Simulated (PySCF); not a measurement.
## Energy of LaSb along an even scaling of the cell

System: LaSb (2 atoms in the cell).
Method: Kohn-Sham DFT of a periodic cell in Gaussian orbitals, PBE, DZVP-MOLOPT-SR/GTH-PBE, no spin polarisation (PySCF 2.14.0).

The 7 runs differ only in the geometry, by an even scaling of the cell at fixed fractional positions. The structure derives from an entry of the Crystallography Open Database.

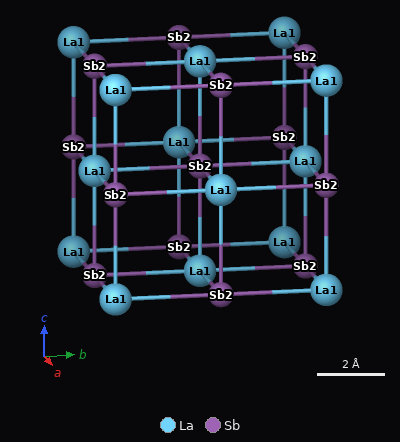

Figure 1. The structure of run 4 (ball-and-stick view of the cell 4 times as large as that of the calculation, set on its symmetry axes, seen slightly off an axis; atoms are numbered from 1 in the order of the input).

## Input of run 4
```python
import json
import numpy as np
from pyscf.pbc import gto, scf, dft, df

cell = gto.Cell()
cell.a = '''
  0.0000000000    3.2450000000    3.2450000000
  3.2450000000    0.0000000000    3.2450000000
  3.2450000000    3.2450000000    0.0000000000'''
cell.atom = '''
La   0.0000000000    0.0000000000    0.0000000000
Sb   3.2450000000    3.2450000000    3.2450000000'''
cell.unit = 'A'
cell.basis = {'La': 'DZVP-MOLOPT-SR-GTH-q11', 'Sb': 'DZVP-MOLOPT-SR-GTH-q5'}
cell.pseudo = {'La': 'GTH-PBE-q11', 'Sb': 'GTH-PBE-q5'}
cell.ke_cutoff = 60  # hartree
cell.exp_to_discard = 0.05
cell.precision = 1e-08
cell.space_group_symmetry = True
cell.symmorphic = False
cell.max_memory = 4900  # MB
cell.verbose = 4
cell.build()

res = {}
kpts = cell.make_kpts([4, 4, 4], space_group_symmetry=True, time_reversal_symmetry=True)
cell.space_group_symmetry = False  # the mesh holds the operations; no search on the supercells of the integral code
mf = dft.KRKS(cell, kpts, xc='pbe')
mf = mf.multigrid_numint()
mf = mf.smearing(sigma=0.00183747, method='fermi')  # hartree
mf.conv_tol = 1e-07
mf.max_cycle = 60

mf.kernel()
res.update(converged=bool(mf.converged), e_tot=mf.e_tot, nelec=cell.nelectron, nao=cell.nao, mesh=list(map(int, cell.mesh)), a=cell.lattice_vectors().tolist(), coords=cell.atom_coords().tolist(),
           mo_energy=[np.real(x).tolist() for x in mf.mo_energy], mo_occ=[np.real(x).tolist() for x in mf.mo_occ])
res.update(e_free=mf.e_free, e_zero=mf.e_zero)
res.update(kpts=kpts.kpts_scaled_ibz.tolist(), weights=kpts.weights_ibz.tolist())
res['parts'] = {k: float(np.real(v)) for k, v in mf.scf_summary.items() if np.isscalar(v)}
json.dump(res, open('results.json', 'w'))
if not mf.converged:
    raise SystemExit('SCF not converged')

print('levels (eV)')
for i, kp in enumerate(res['kpts'][:40]):
    print('k %7.4f %7.4f %7.4f  ' % tuple(kp), ' '.join('%.3f' % (x * 27.211386) for x in res['mo_energy'][i][:13]))

mf = mf.to_khf()  # unfold to the whole mesh
kpts = mf.kpts
# Mulliken populations
dm, s = np.asarray(mf.make_rdm1()), np.asarray(mf.get_ovlp())
sites = cell.aoslice_by_atom()[:, 2:]
tot = np.einsum('kij,kji->i', dm, s).real / len(kpts)
res['mulliken'] = [cell.atom_charge(i) - tot[a0:a1].sum() for i, (a0, a1) in enumerate(sites)]
print('Mulliken charges', np.round(res['mulliken'], 5))
res['done'] = True
json.dump(res, open('results.json', 'w'))
```

Command:
```bash
OMP_NUM_THREADS=2 python -u run.py > log
```

Run 5 differs from it as follows:
```diff
-  0.0000000000    3.2450000000    3.2450000000
-  3.2450000000    0.0000000000    3.2450000000
-  3.2450000000    3.2450000000    0.0000000000'''
+  0.0000000000    3.2664906925    3.2664906925
+  3.2664906925    0.0000000000    3.2664906925
+  3.2664906925    3.2664906925    0.0000000000'''
-Sb   3.2450000000    3.2450000000    3.2450000000'''
+Sb   3.2664906925    3.2664906925    3.2664906925'''
```

## Results, with one run withheld

| run | volume per atom (Å³) | free energy per atom, from the lowest run given (meV) |
| --- | --- | --- |
| 1 | 32.120 | 58.18 |
| 2 | 32.803 | 34.64 |
| 3 | 33.487 | 17.70 |
| 4 | 34.170 | 6.60 |
| 5 | 34.853 | ? |
| 6 | 35.537 | 0.00 |
| 7 | 36.220 | 3.55 |

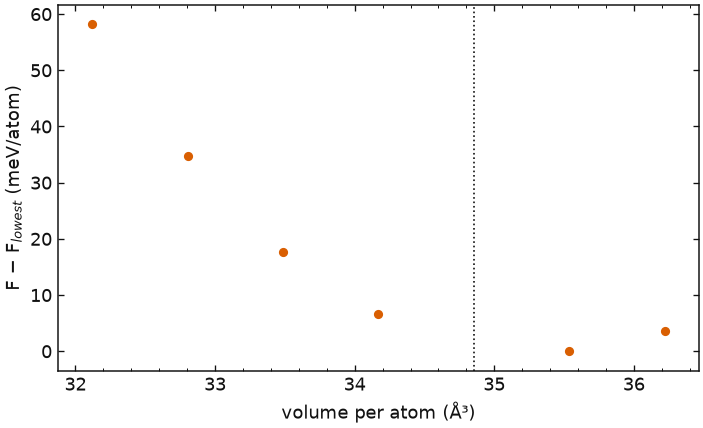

Figure 2. Free energy per atom of the runs given; the dotted line marks run 5.

What should run 5 give?

A cubic polynomial in V^(−2/3) (the Birch–Murnaghan form), fitted to the 6 runs given, misses them by at most 0.03 meV per atom. With x = V^(−2/3) − 0.09527 Å⁻², it reads F = 8.7409 + 7525.2 x + 1.5822e+06 x² + 3.1625e+05 x³ (meV per atom). At run 5 it gives 0.88 meV per atom, and the run itself gives 0.86. The fit has its minimum at 35.322 Å³ per atom, where V d²F/dV² gives 55 GPa: the bulk modulus at this level, since symmetry fixes the shape and the positions.

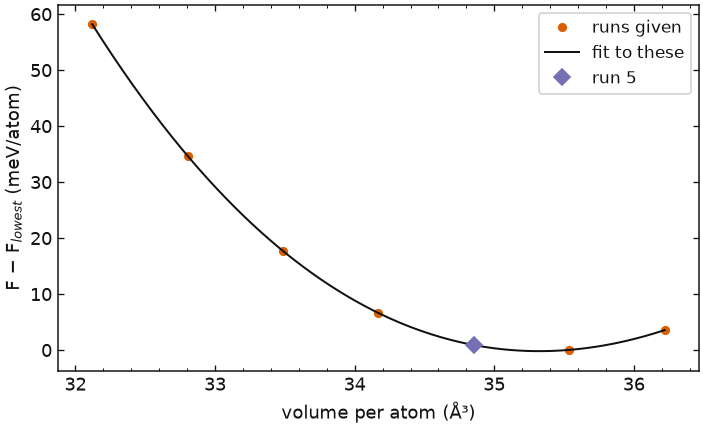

Figure 3. The fit and the withheld run.

## Output, shortened to warnings, some set-up lines, iterations and results (run 5)
```
k-points in IBZ                         weights
[...]
cycle= 1 E= -24.879357263481  delta_E= 8.87  |g|= 9.63  |ddm|= 26.6
cycle= 2 E= -21.0809252821349  delta_E=  3.8  |g|= 12.6  |ddm|= 30.8
cycle= 3 E= -37.0098891201664  delta_E= -15.9  |g|= 1.42  |ddm|= 21.8
cycle= 4 E= -37.0351237961366  delta_E= -0.0252  |g|= 2.22  |ddm|=  9.9
cycle= 5 E= -37.1618601531175  delta_E= -0.127  |g|= 1.66  |ddm|= 1.64
cycle= 6 E= -37.2512552114161  delta_E= -0.0894  |g|= 0.925  |ddm|= 3.46
cycle= 7 E= -37.2911645300422  delta_E= -0.0399  |g|= 0.291  |ddm|= 1.93
cycle= 8 E= -37.2958554751565  delta_E= -0.00469  |g|= 0.00825  |ddm|= 0.659
cycle= 9 E= -37.2958593719967  delta_E= -3.9e-06  |g|= 0.000607  |ddm|= 0.0221
cycle= 10 E= -37.2958592442902  delta_E= 1.28e-07  |g|= 3.31e-06  |ddm|= 0.0013
cycle= 11 E= -37.2958592420689  delta_E= 2.22e-09  |g|= 1.84e-07  |ddm|= 1.31e-05
    sigma = 0.00183747  Optimized mu = 0.303634002317  entropy = 0.0213392896278
nelec by numeric integration = 15.999999999972733
    Total E(T) = -37.2958592422229  Free energy = -37.2958984525274  E0 = -37.2958788473751
Extra cycle  E= -37.2958592422229  delta_E= -1.54e-10  |g|= 2.66e-07  |ddm|= 1.02e-06
converged SCF energy = -37.2958592422229
levels (eV)
k  0.0000  0.0000  0.0000   -25.559 -8.355 -8.355 -8.355 -0.594 8.665 8.666 8.666 9.383 9.383 9.383 10.037 10.037
k  0.5000  0.5000  0.0000   -25.539 -8.574 -8.443 -8.443 -0.064 6.644 7.892 7.997 7.998 10.946 12.119 12.119 12.961
k  0.5000  0.5000  0.5000   -25.545 -8.649 -8.370 -8.370 0.628 4.978 6.563 6.563 11.436 11.436 11.660 11.926 12.699
k  0.7500  0.5000  0.2500   -25.540 -8.509 -8.509 -8.456 0.205 6.460 6.773 6.773 10.513 10.513 11.768 12.128 12.282
k  0.7500  0.7500  0.0000   -25.549 -8.481 -8.399 -8.399 -0.093 6.110 7.949 7.949 8.498 10.429 11.351 11.352 11.682
k  0.7500  0.7500  0.2500   -25.542 -8.577 -8.444 -8.407 0.261 5.878 6.748 7.140 9.474 11.657 11.902 12.324 12.495
k  0.7500  0.7500  0.5000   -25.545 -8.561 -8.454 -8.371 0.331 5.592 6.714 6.959 10.510 11.139 11.317 11.614 12.584
k  0.7500  0.7500  0.7500   -25.552 -8.507 -8.363 -8.363 -0.059 6.391 7.234 7.234 10.069 10.152 10.152 12.173 12.173
Mulliken charges [ 0.47848 -0.47848]
```

Notes: Points of doubt noted for this run: coarse mesh; diffuse functions discarded in a metal.

Run times: 7 timed runs behind this (inputs of 2 atoms) took 53 s to 3.5 min of wall time each (median 2.1 min), on 2 threads of Intel Xeon Platinum 8375C (Ice Lake). The hosts were shared with other jobs.
